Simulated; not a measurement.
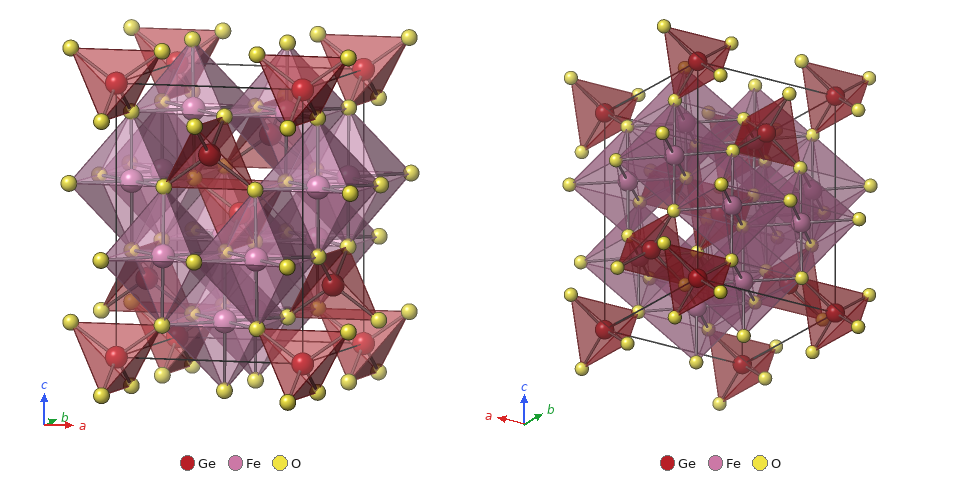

Polyhedra are drawn about Fe and Ge (bonds: Fe–O below 2.4 Å and Ge–O below 2 Å); other atoms are plain spheres. Two views of the same piece.

Fe₂GeO₄ (space group I4_1/amd, No. 141). Coordinates: the geometry relaxed (final pressure about 20 GPa) with DFT, PAW plane waves, pbe+U.

Sharing among the drawn polyhedra:

```json
{"site": "Fe", "polyhedron": "FeO6 octahedron", "corner-sharing neighbours": "6", "edge-sharing": "6", "face-sharing": "0", "bond (Å)": "2.09–2.10"}
{"site": "Ge", "polyhedron": "GeO4 tetrahedron", "corner-sharing neighbours": "12", "edge-sharing": "0", "face-sharing": "0", "bond (Å)": "1.76"}
```

They form a three-dimensional framework of corner- and edge-sharing octahedra and tetrahedra.

The run behind this (14 atoms in its input) needed 9.5 min of wall time on 2 threads of Arm Neoverse V2. The host was shared, so the time is rough. The program was a development build.
